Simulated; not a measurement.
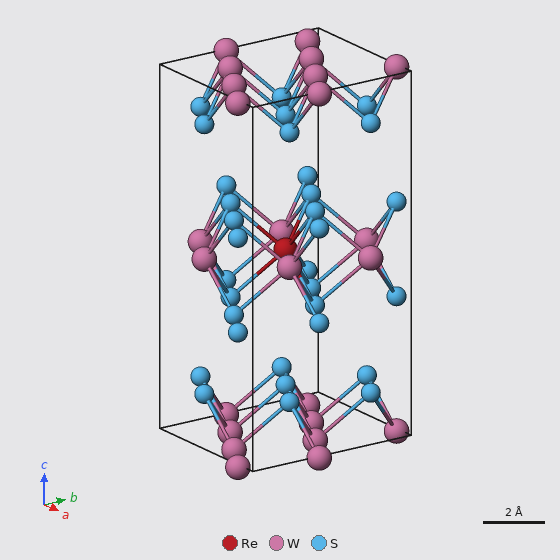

A ball-and-stick picture of a crystal structure, seen slightly off an axis. The lines enclose the supercell; boundary atoms appear with their images. The host is WS$_{2}$, in a cell of 42 sites, and the cell carries a charge of +1.

### Spot the defect.

Rhenium on a tungsten site (a substitutional impurity). It is bonded to six S in a trigonal prismatic arrangement at about 2.4 Å. Some metal-metal contacts may not be counted.

Level of theory: DFT PBE+D3(BJ), scalar-relativistic, plane waves, PAW. Settings were E_cut = 420 eV, a 2×2×2 mesh of k-points, Gaussian smearing of 0.01 eV, collinear spins.

### Does the defective cell carry a moment?

No net moment in this solution.

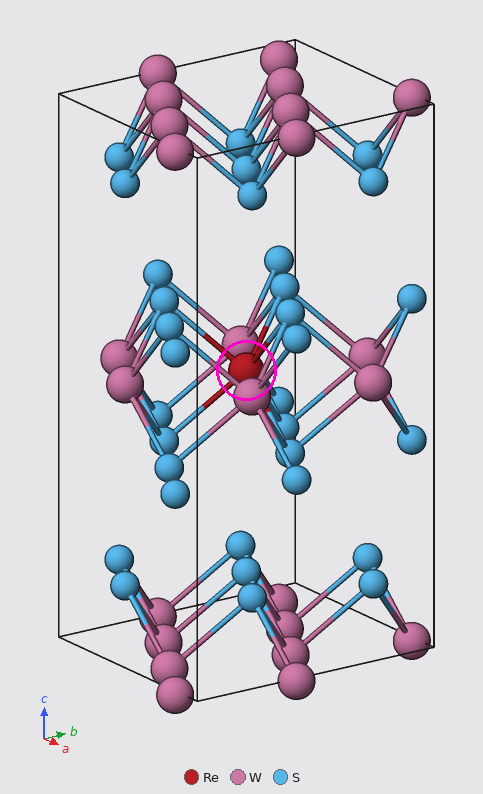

The same cell with a ring at the defect's site.

The atoms were relaxed in the host's cell with DFT PBE+D3(BJ), scalar-relativistic, plane waves, PAW.

Timing: a run of the PBE+D3(BJ) relaxation behind this (42 atoms in its input) needed 93 s of wall time on 4 threads of Arm Neoverse V1, with a peak memory of 3.5 GiB. The machine was shared, and the program was a development build.
